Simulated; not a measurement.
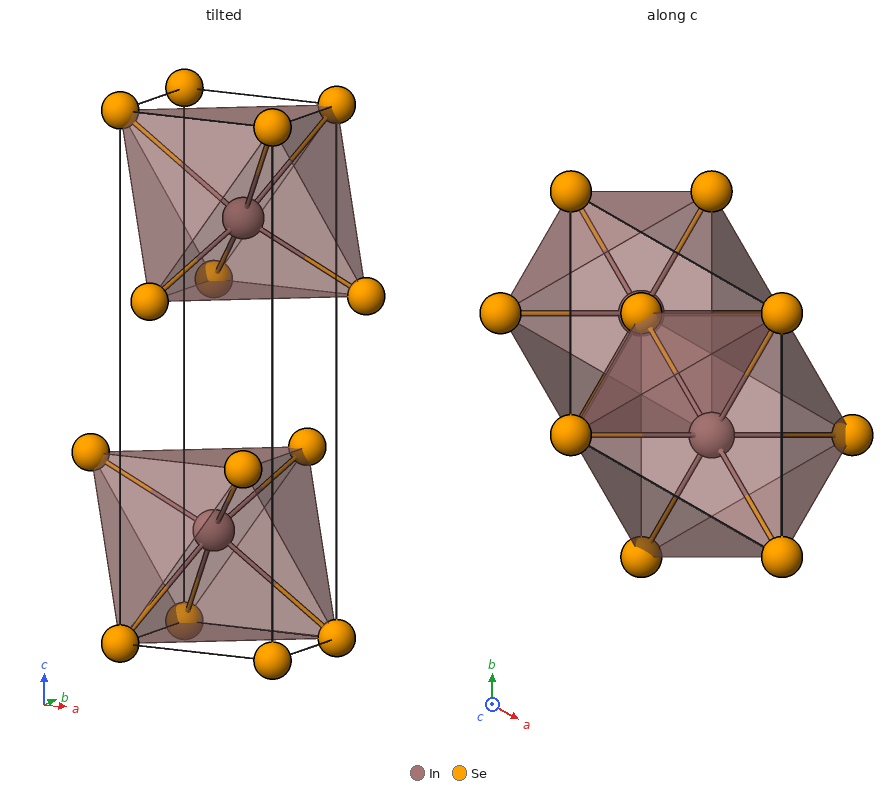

Shown here is a polyhedral view of the crystal, taken slightly off an axis and along the c axis. Atoms at the boundary of the unit cell (the box) are drawn once for each face, edge or corner they touch. Some atoms of the next cells are drawn as well. Cell: a = 3.958 Å, b = 3.958 Å, c = 9.538 Å, α = 89.99°, β = 89.99°, γ = 120.00°.

It has the composition In2Se3. Within 0.01 Å the space group is P-3m1 (No. 164), primitive hexagonal. Atoms per cell: 5 (2 In, 3 Se). The polyhedra are InSe6 octahedra; they share corners and edges. Each In atom has six Se in a distorted octahedral arrangement at about 2.6 to 2.9 Å around it. The contacts within bonding distance build In2Se3 layers parallel to (001).

The structure comes from a structure listed in the Materials Project. Earlier steps of the study, as a rule a relaxation of our own, may have changed the cell and positions, so they can lie some per cent off the listed ones. An electronic-structure calculation with the program was run on it.

Cost: the PBE0 single point behind this (5 atoms in its input) took 4.6 min on 4 threads of Arm Neoverse V1, with a peak memory of 4.3 GiB. The host was shared, so the time is rough. The program was a development build.
